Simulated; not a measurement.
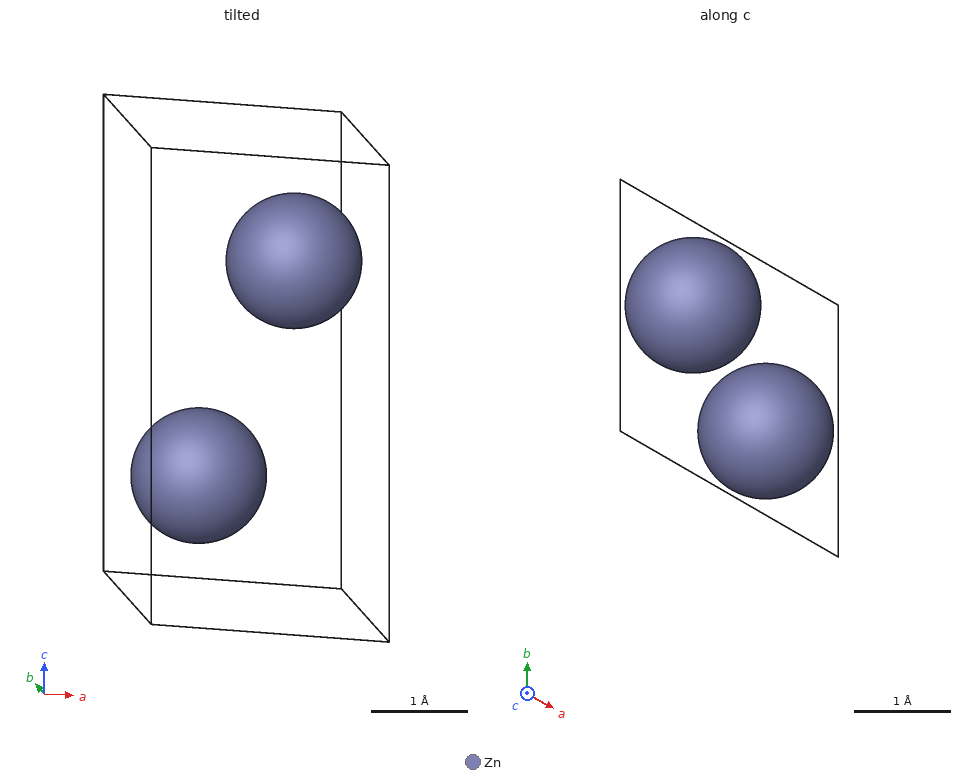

The figure gives a spheres-only picture of the atoms, viewed slightly off an axis and along the c axis. One conventional unit cell is framed, with atoms on its boundary repeated.

Zn, hexagonal close-packed (Mg type), space group P6_3/mmc (No. 194), a = 2.633 Å, b = 2.633 Å, c = 5.108 Å, α = 90.00°, β = 90.00°, γ = 120.00°. The initial geometry was a structure as deposited in the Crystallography Open Database. Earlier steps of the study, as a rule a relaxation of our own, may have changed the cell and positions, so they can lie some per cent off the listed ones. A calculation with the program used it as input.

This one geometry was computed with an electronic-structure code (DFT, plane waves, PAW) at three levels of theory: PBE, r2SCAN and PBEsol.

Which level gives the highest pressure at this volume, and what does that say about its equilibrium volume?

Answer. Highest: PBE (0.0 GPa), which points to the largest equilibrium volume. Lowest, with the smallest volume: PBEsol (-5.0 GPa). Levels within 0.5 GPa of each other can't be told apart.

How does the band gap change with the level of theory?

Answer. All levels give a metal.

Collect the results in a table.

Answer.
| level | cutoff (eV) | k-mesh of the run's cell | gap (eV) | pressure (GPa) |
| --- | --- | --- | --- | --- |
| PBE | 420 | 18×18×8 | metal | 0.0 |
| r2SCAN | 500 | 18×18×8 | metal | -3.9 |
| PBEsol | 420 | 18×18×8 | metal | -5.0 |

Gaps are taken on the k-mesh, the band path or extra points of each run.

Wall-clock times with 2 atoms in the input: PBE single point, 23 s; PBEsol single point, 25 s; r2SCAN single point, 45 s. They ran on one thread of Arm Neoverse V2. Launch command: `dft run input.yaml --threads 1 --pin off --max-ram 2560MiB --backend cpu --events-out ev --progress --plain --runs-dir out`. Each time covers all that its run computed. The hosts were shared with other jobs. The program was a development build.
